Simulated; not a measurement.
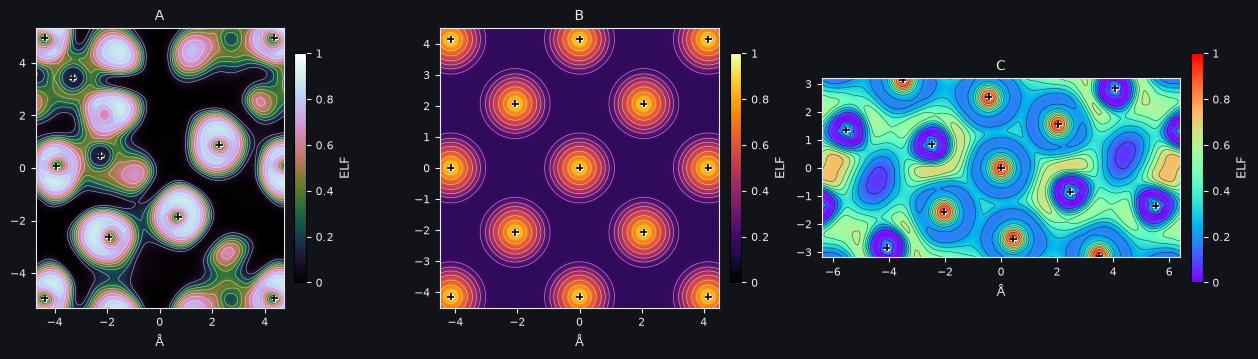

The ELF of 3 systems, each on a plane through atoms (crosses mark nuclei in the plane).

Method: DFT PBE, scalar-relativistic, plane waves, PAW.

System 1: Ag, the (100) plane of the conventional cell. Space group Fm-3m; a structure from a database of computed crystals, not necessarily the ambient phase; computed without spin polarisation.

```
CELL_PARAMETERS angstrom
4.14750 0.00000 0.00000
0.00000 4.14750 0.00000
0.00000 0.00000 4.14750
ATOMIC_POSITIONS crystal
Ag 0.00000 0.00000 0.00000
Ag 0.50000 0.50000 0.00000
Ag 0.50000 0.00000 0.50000
Ag 0.00000 0.50000 0.50000
```

System 2: As$_{2}$O$_{5}$, the (101̄) plane of the conventional cell. Space group P2₁2₁2₁; a structure from a database of computed crystals, not necessarily the ambient phase; started from the database_19 prototype, which need not be the ambient phase.

System 3: AlCu, the (010) plane of the conventional cell. Space group C2/m; computed without spin polarisation.

```
CELL_PARAMETERS angstrom
12.09599 0.00000 0.02509
0.00000 4.10329 0.00000
-3.95878 0.00000 5.67453
ATOMIC_POSITIONS crystal
Al 0.00000 0.50000 0.50000
Al 0.50000 0.00000 0.50000
Al 0.15565 0.00000 0.85056
Al 0.65565 0.50000 0.85056
Al 0.34435 0.50000 0.14944
Al 0.84435 0.00000 0.14944
Al 0.37820 0.00000 0.76165
Al 0.87820 0.50000 0.76165
Al 0.12180 0.50000 0.23835
Al 0.62180 0.00000 0.23835
Cu 0.00000 0.00000 0.00000
Cu 0.50000 0.50000 0.00000
Cu 0.25815 0.00000 0.27547
Cu 0.75815 0.50000 0.27547
Cu 0.24185 0.50000 0.72453
Cu 0.74185 0.00000 0.72453
Cu 0.10902 0.00000 0.44609
Cu 0.60902 0.50000 0.44609
Cu 0.39098 0.50000 0.55391
Cu 0.89098 0.00000 0.55391
```

### Which map belongs to which system?

Panel A is system 2, As$_{2}$O$_{5}$: the plane holds As and O. As–O (1.73 Å): the ELF peaks at about 0.75 between the atoms: a shared but strongly polarised pair. Panel B is system 1, Ag: the plane holds Ag. Ag–Ag (2.93 Å): the ELF is about 0.15 at the midpoint (no shared electron pair shows on this line). Panel C is system 3, AlCu: the plane holds Al and Cu. Al–Cu (2.41 Å): the ELF peaks at about 0.60 between the atoms.

Run times: 3 timed runs behind this (PBE cell relaxation) needed 4.8 s to 19 min of wall time each, on 1 to 4 threads of various AMD EPYC and Intel Xeon processors. Launch command of the longest: `dft run input.yaml --threads 1 --pin off --max-ram 2560MiB --backend cpu --events-out ev --progress --plain --runs-dir out`. The hosts were shared, so the times are rough. The program was a development build.
